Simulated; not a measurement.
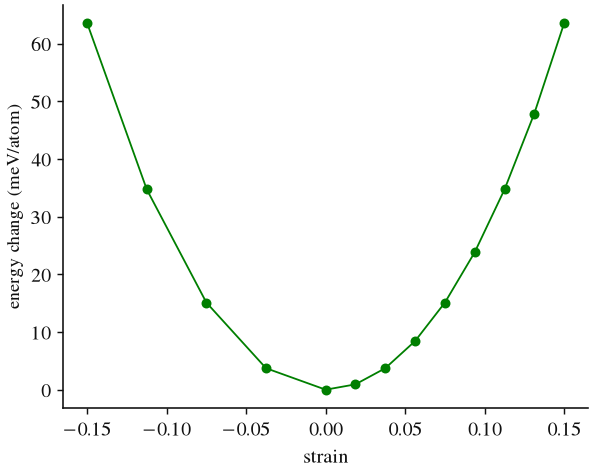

How it was computed, with an electronic-structure code: homogeneous strain of a crystal along one Voigt pattern with engineering shear, fractional coordinates fixed, by plane-wave density functional theory with PAW datasets, free energies less that of the undisturbed cell; scalar-relativistic. Level: r2SCAN, no spin polarisation.

- wave cutoff: 500 eV
- k mesh: 8×8×4
- occupations: Gaussian
- smearing width: 0.05 eV
- k shift: (0, 0, 0) (mesh steps)
- start: relaxed
- strain pattern: (0, 0, 0, 0, 1, 0) (xx yy zz yz xz xy with engineering shear)

The given structure:
```
CELL_PARAMETERS angstrom
3.66565 0.00000 0.00000
0.00000 3.85735 0.00000
0.00000 0.00000 6.45619
ATOMIC_POSITIONS crystal
Ta 0.50000 0.00000 0.50000
Ta 0.00000 0.00000 0.00000
O 0.50000 0.50000 0.50000
O 0.00000 0.00000 0.67967
O 0.00000 0.50000 0.00000
O 0.50000 0.00000 0.00000
O 0.00000 0.00000 0.32033
```

Energy change against strain for Ta₂O₅, space group Pmmm (No. 47).

The points at strain −0.1125, −0.0375, 0.075 and 0.15 follow from computed ones by symmetry.

The energy rises on both sides of the starting structure, which is therefore the lowest of these points. The energy change is 63.51 meV/atom at strain −0.1500 and 63.51 meV/atom at 0.1500; the lowest computed point is at strain 0.0000 (0.00 meV/atom). The slope of stress against strain at the start, which at zero pressure is the clamped-ion constant C55, is 64.8 GPa. The tensile stress at start is 0 GPa.

Cost: 9 of the runs behind this (r2SCAN single point; inputs of 7 atoms) took 9.7 to 23 s of wall time each (median 14 s), on 2 threads of Intel Xeon Platinum 8488C (Sapphire Rapids) or virtual AMD Turin (Zen 5). Launch command: `dft run input.yaml --threads 2 --pin off --max-ram 5120MiB --backend cpu --events-out ev --progress --plain --runs-dir out`. The hosts were shared, so the times are rough. The program was a development build.
